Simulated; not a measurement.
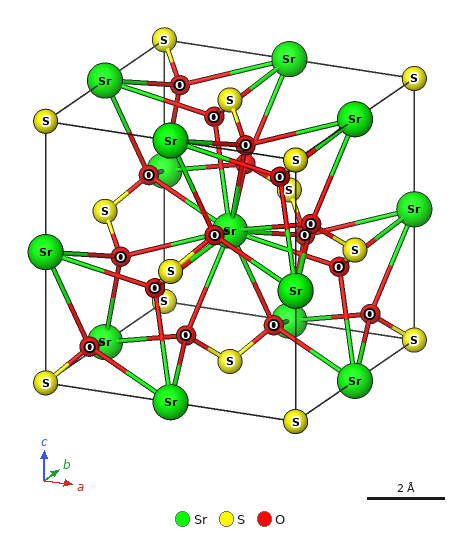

This is a symmetric starting cell of SrSO$_{4}$. A ball-and-stick model of the conventional cell (4 times the calculation's cell), seen from a free direction. Lengths and directions refer to the drawn axes.

All numbers below come from an electronic-structure code, DFT LDA, scalar-relativistic, plane waves, PAW. (plane-wave cutoff 420 eV; k-point mesh 6 × 6 × 6; occupations gaussian; smearing width 0.02 eV; no spin polarisation)

The variant: All lengths are scaled by −0.1 % (volume −0.4 %) and the O atoms are displaced by 0.12 Å relative to the cell. No relaxation follows. The starting cell wasn't computed here and needn't be at equilibrium, so the pressure needn't be due to the change alone.

**What does the calculation give for the changed structure?**

Near-neighbour distances before and after: O–S 1.488 → 1.364 Å, O–Sr 3.009 → 3.032 Å. The space group stays F-43m (No. 216). The pressure is 23.3 GPa (not all of it need come from the change, since the unchanged cell can be under pressure at this level too). The largest forces, 9.9 eV/Å, act on 4 O atoms of the calculation's cell. The forces point straight back along the displacements (cosine −1.00).

Drawn alike, the variant:

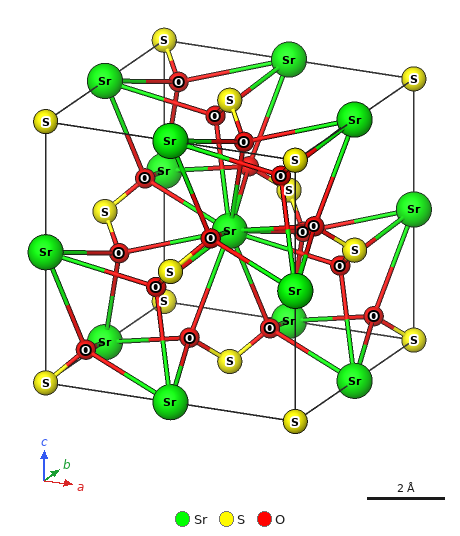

Timing: the LDA single point behind this (6 atoms in its input) took 3.9 s of wall time on one thread (processor not recorded). The program was a development build.
